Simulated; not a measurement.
One cell, run at 4 values of the smearing width.
The run: CuO (Cccm, 4 atoms in the cell), by DFT PBEsol, scalar-relativistic, plane waves, PAW; cutoff 420 eV, 14×14×8 k-mesh, Gaussian smearing.
ΔE is the free energy less its value at the smallest setting, 0.02 eV.
Dashed lines or grey bands mark the tolerance: 1 meV/atom.
Values: 0.2 eV, 0.1 eV, 0.05 eV and 0.02 eV.

How do the results converge (to 1 meV/atom)?

The free energy is within 1 meV/atom of the smallest setting's value from 0.05 eV down. It is off by −6.2 meV/atom at 0.2 eV and −1.8 meV/atom at 0.1 eV. The free energy falls with the width because it holds the −TS term of the fractional occupations.

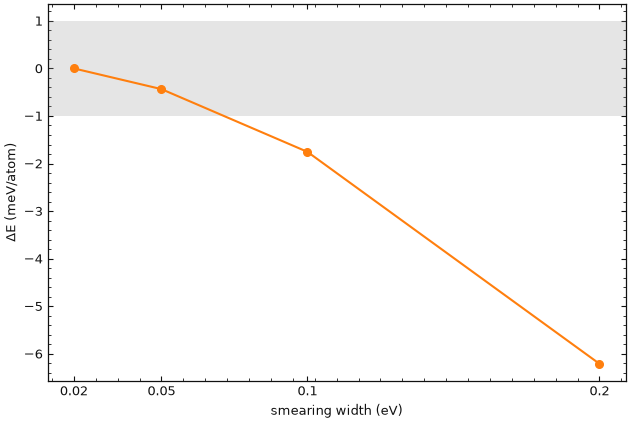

Run times: 4 timed runs behind this (PBEsol single point; inputs of 4 atoms) took 17 to 26 s of wall time each, on one thread of Arm Neoverse V1 or Arm Neoverse V2. The hosts were shared with other jobs. The program was a development build.
